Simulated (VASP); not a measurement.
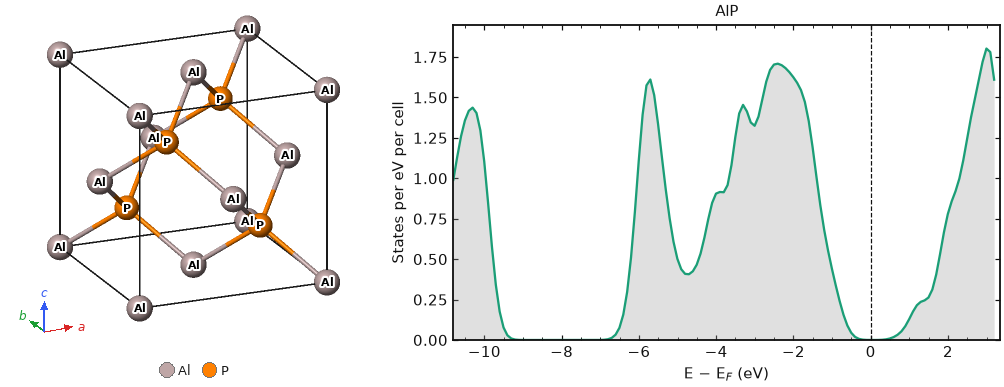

Density of states, beside the structure. Energies are counted from the Fermi level, put mid-gap where there is a gap. The DOS curve is built from the levels of the k mesh with Gaussians 0.55 eV wide, which also blur the band edges; ripples of that width can come from the mesh.

Structure: zincblende AlP, space group F-43m (No. 216), 2 atoms in the primitive cell; cubic a = 5.471 Å.

Method: PBE, VASP PAW PBE potentials, release 64 (Al, P), no spin polarisation, no spin-orbit coupling, 8×8×8 k mesh, 520 eV cutoff, Gaussian smearing of 0.03 eV (VASP 6.6.1).

> Is there a gap at the Fermi level, and how wide?

There is a gap; over the k points computed it is 1.59 eV (indirect; the smallest direct gap on the k mesh is 3.25 eV).

LDA, GGA and most meta-GGA functionals understate gaps. The cell was derived from a database entry in an earlier step, so it needn't be the measured one.

Run time: the PBE band structure behind this (2 atoms in its input) took 33 s of wall time on one MPI rank of Intel Xeon Platinum 8488C (Sapphire Rapids). Launch command: `mpirun -np 1 vasp_std > vasp.out`. The host was shared with other jobs, which can slow a run.
